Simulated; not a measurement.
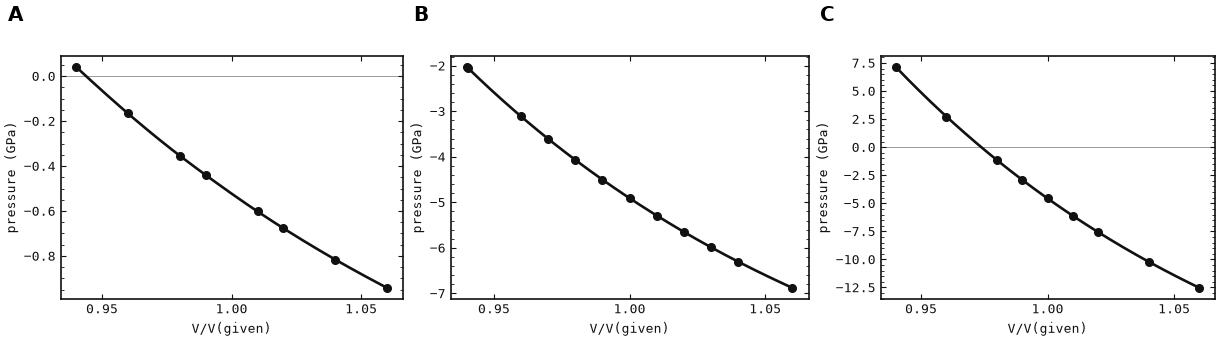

Each panel shows the pressure against V/V(given) for one of these solids: CsH, Fm-3m (No. 225), 32.4 Å³/atom; CuPd, Pm-3m (No. 221), 13.3 Å³/atom; Sb, Pm-3m (No. 221), 31.6 Å³/atom.

Computed with an electronic-structure code: periodic Kohn-Sham DFT of a crystal at fixed atoms, scaled to the stated factor times the given cell; pressure positive in compression, energy less spherical unpolarised free atoms. Level: PBEsol.

### Which panel belongs to which solid?

A is CsH (pressure from −0.942 GPa to 0.041 GPa); B is Sb (pressure from −6.879 GPa to −2.027 GPa); C is CuPd (pressure from −12.5 GPa to 7.1 GPa).

For CsH, limits of the calculation: PAW files made with PBE; no spin-orbit coupling on heavy atoms.

For CuPd, limits of the calculation: PAW files made with PBE.

For Sb, limits of the calculation: PAW files made with PBE; no spin-orbit coupling on heavy atoms; the volumes run don't bracket the minimum of the energy, so any equilibrium value is extrapolated.

Timing: 29 timed runs behind this needed 1.7 to 10 s of wall time each (median 2.9 s), on one thread of various AMD EPYC, Arm Neoverse and Intel Xeon processors. The hosts were shared, and the program was a development build.
